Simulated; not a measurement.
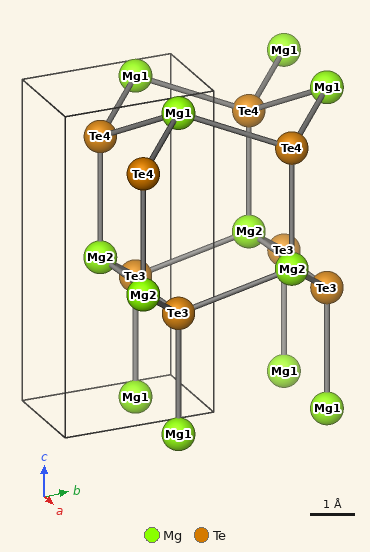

The starting point is a crystal of MgTe (set up in P6_3mc). Style: ball-and-stick. Shown: the cell of the calculation, repeated 2 × 2 × 1 with one cell outlined, slightly off an axis.

These are results of DFT r2SCAN, scalar-relativistic, plane waves, PAW, not measurements. Set-up: plane-wave cutoff 500 eV; k-point mesh 6 × 6 × 4; occupations gaussian; smearing width 0.02 eV; no spin polarisation.

Now this is done to it. Every magnesium atom is replaced by cadmium, which gives CdTe. Cell and atoms are relaxed again (to zero pressure within 0.1 GPa, forces under 0.01 eV/Å).

Question: What is the effect?

Answer: The volume per atom goes from 33.81 to 35.30 Å³. The gap on the k-mesh goes from 3.16 to 1.21 eV. Cell: a = b 4.577 → 4.634 Å (+1.2 %), c 7.454 → 7.594 Å (+1.9 %). Volume +4.4 %. The space group stays P6_3mc (No. 186).

Drawn alike, the variant:

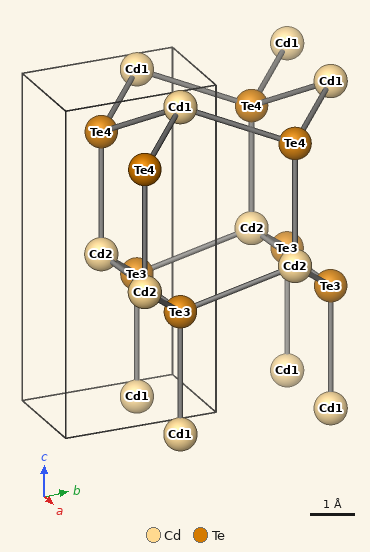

Of two of the runs behind this (r2SCAN cell relaxation; inputs of 4 atoms), the shorter needed 41 s of wall time and the longer 97 s, on one thread of Arm Neoverse V2 or Intel Xeon 6975P-C (Granite Rapids). The hosts were shared, and the program was a development build.
